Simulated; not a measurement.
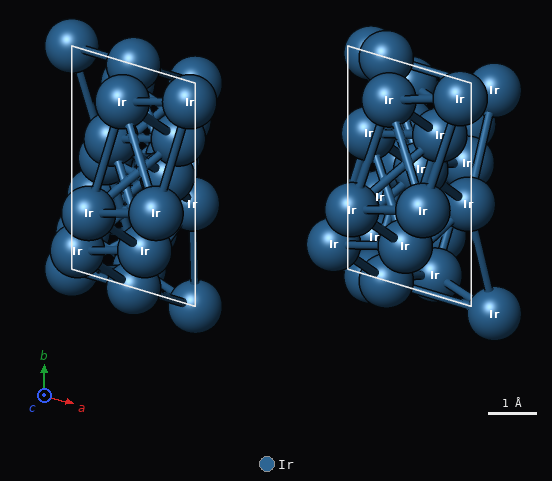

Two geometries of an interface cell of composition Ir, drawn at one scale. One is the start of a relaxation, the other its converged end. A ball-and-stick model of the cell of the calculation, seen along the c axis.

Method: DFT PBEsol, scalar-relativistic, plane waves, PAW. Settings: plane-wave cutoff 420 eV; k-point mesh 14 × 14 × 2; occupations gaussian; smearing width 0.1 eV; no spin polarisation; cell relaxed at fixed a, b, alpha, beta, gamma; force threshold 0.02 eV/Å; at most 60 steps.

Which one is relaxed?

Answer. The right one is the relaxed one. Case: symmetric tilt boundary Sigma 11 (3 1 1), mirror on the next plane, shift [0.5, 0]. After 7 accepted moves (9 points after the start) the energy has fallen by 1.080 eV per cell of the calculation. Largest force component: 2.4 eV/Å at the start, 0.011 eV/Å at the end. Pressure: −3.95 GPa at the start and −2.24 GPa at the end. The line search rejected the trial step at point 4 of the run, counted from 0. The SCF was repeated once at an unchanged geometry on a basis and grid sized afresh for the cell, which shifted the energy by 2.0 meV per cell of the calculation at most. The largest moves relative to the cell, 0.51 Å, are those of Ir atoms. The volume changes by −1.4 %, with a unchanged at 2.708 Å, b unchanged at 4.691 Å, c 25.707 → 25.342 Å (−1.4 %). Some distances before and after: Ir–Ir 2.810 → 3.491 Å, Ir–Ir 2.806 → 2.449 Å, Ir–Ir 3.160 → 2.842 Å, Ir–Ir 3.132 → 2.850 Å. The run took 16 min on 4 threads of AMD EPYC 9R45 96-Core Processor (Zen 5), on a shared host, peak memory 5.3 GiB.
